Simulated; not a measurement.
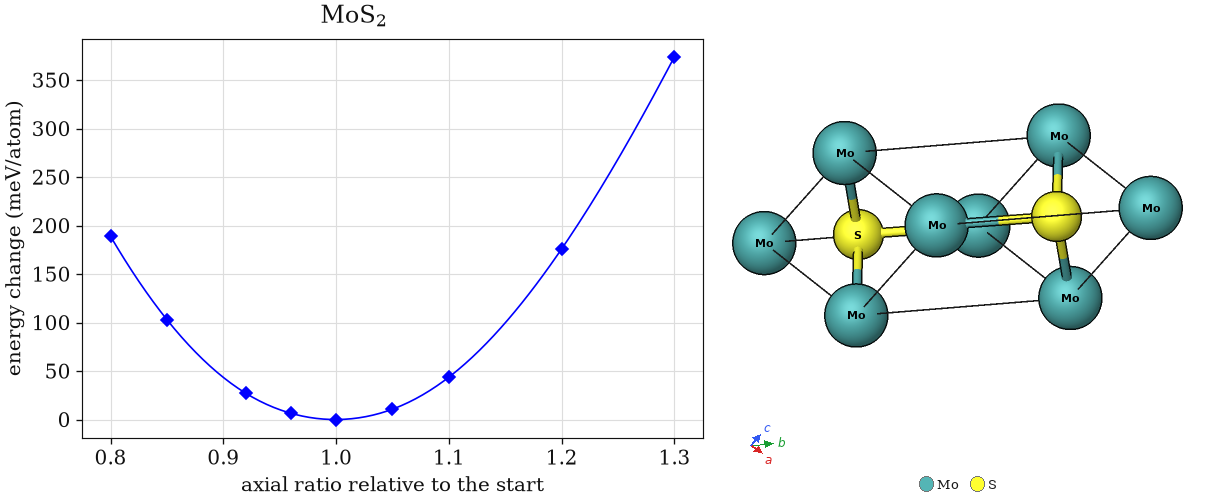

Plotted: energy change against relative axial ratio for MoS₂, space group R-3m (No. 166). The cell is drawn beside the plot.

The given structure:
```xyz
3
Lattice="1.5667 0.9046 5.9589 -1.5667 0.9046 5.9589 0.0000 -1.8091 5.9589" Properties=species:S:1:pos:R:3 pbc="T T T"
Mo    0.0000    0.0000    0.0000
S     0.0000    0.0000   13.5207
S     0.0000    0.0000    4.3560
```

Method: deformation of a crystal at fixed volume, lengths along the axis scaled against those across it, fractional coordinates fixed, by plane-wave density functional theory with PAW datasets, free energies less that of the undisturbed cell, pressure positive in compression; scalar-relativistic. Level: PBE with D3(BJ), no spin polarisation.

| setting | value |
| --- | --- |
| wave cutoff | 420 eV |
| k mesh | 18×18×18 |
| occupations | Gaussian |
| smearing width | 0.15 eV |
| k shift | (0, 0, 0) (mesh steps) |
| start | relaxed |
| path | axial |
| axis direction | (0, 0, 1) (Cartesian unit vector) |

From this curve and the settings, what does the calculation give for the pressure at the same points?

The pressure goes from 4.519 GPa at relative axial ratio 0.80 to −2.305 GPa at 1.30, not monotonically, with a low of −2.459 GPa at 1.20, and changes sign near 1.00.

```tsv
axial ratio relative to the start	pressure (GPa)
0.80	4.519
0.85	3.458
0.92	1.837
0.96	0.925
1.00	0.036
1.05	-0.934
1.10	-1.681
1.20	-2.459
1.30	-2.305
```

Limits of the calculation: the atomic fractions, and in a volume scan the shape, are frozen while scaling, which makes layered, chain and framework solids too stiff.

Cost: 9 of the runs behind this (PBE+D3(BJ) single point; inputs of 3 atoms) needed 7 to 11 s of wall time each (median 7.5 s), on one thread of AMD EPYC 9R45 (Zen 5). Launch command: `dft run input.yaml --threads 1 --pin off --max-ram 2560MiB --backend cpu --events-out ev --progress --plain --runs-dir out`. The hosts were shared, and the program was a development build.
